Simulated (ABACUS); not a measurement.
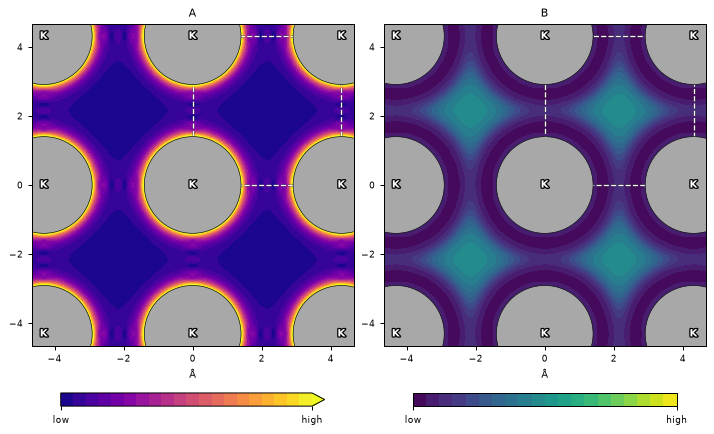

K: 2 fields on the (010) plane of the conventional cell, with unlabelled colour scales. Grey discs cover the atomic cores.

Space group Pm-3m; a cell that goes back to a database of computed crystals (as listed there, or changed since), not necessarily the ambient phase.

Theory: Kohn-Sham DFT of a periodic cell, PBE, PseudoDojo NC SR 0.4.1 PBE standard in ABACUS 3.10.1.

```xyz
1
Lattice="4.3104 0.0000 0.0000 0.0000 4.3104 0.0000 0.0000 0.0000 4.3104" Properties=species:S:1:pos:R:3 pbc="T T T"
K     0.0000    0.0000    0.0000
```

### Which field does each panel show? The fields are: electron localisation function and valence pseudo-density.

Panel A: valence pseudo-density. Panel B: electron localisation function. From the grid: K–K (4.31 Å): the density is about 0.02 e/Å³ at the midpoint; the ELF is about 0.10 at the midpoint (no shared electron pair shows on this line).

Cost: the PBE single point behind this took 2.1 s of wall time on 4 MPI ranks of AMD EPYC 9R45 (Zen 5). Command: `OMP_NUM_THREADS=1 mpirun -np 4 abacus > log`. The host was shared with other jobs.
